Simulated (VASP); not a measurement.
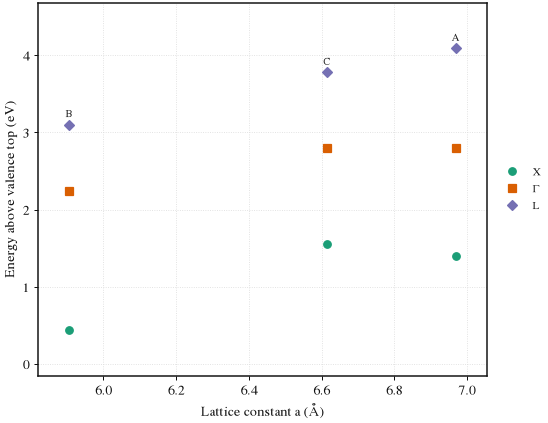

Lowest conduction level at each named k point, counted from the valence-band top at Γ, for three rocksalt crystals against the lattice constant, each in the cell that this method relaxed. All by VASP with PBEsol, without spin-orbit coupling, no moments; potentials: VASP PAW PBE potentials, release 64 (Mg, Te); VASP PAW PBE potentials, release 64 (Te, Sr_sv); VASP PAW PBE potentials, release 64 (Ba_sv, Te).

**Which letter is which compound? They are BaTe, SrTe and MgTe.**

A is BaTe; B is MgTe; C is SrTe.

**How does the value at Γ change from Mg to Ba?**

MgTe 2.25, SrTe 2.79 and BaTe 2.81 eV: it rises by 0.56 eV overall, and SrTe and BaTe lie too close to rank.

**With the valence top at Γ, which of these have their lowest conduction level there too?**

Not one of them; MgTe has it at X, SrTe has it at X and BaTe has it at X.

| compound | a (Å) | k mesh | X (eV) | Γ (eV) | L (eV) |
| --- | --- | --- | --- | --- | --- |
| MgTe | 5.906 | 10×10×10 | 0.43 | 2.25 | 3.10 |
| SrTe | 6.615 | 8×8×8 | 1.55 | 2.79 | 3.78 |
| BaTe | 6.969 | 8×8×8 | 1.40 | 2.81 | 4.09 |

The PAW data sets were made with another functional. LDA, GGA and most meta-GGA functionals understate gaps. Spin-orbit coupling is left out, which matters for Ba and Te. The usual form of MgTe is wurtzite or NiAs-type. The cell was derived from a database entry in an earlier step, so it needn't be the measured one. BaTe: the cell was derived from a database entry in an earlier step, so it needn't be the measured one.

Timing: 3 timed runs behind this (PBEsol cell relaxation; inputs of 2 atoms) needed 35 to 99 s of wall time each, on one MPI rank of various AMD EPYC and Intel Xeon processors. Launch command: `mpirun -np 1 vasp_std > vasp.out`. The hosts were shared, so the times are rough.
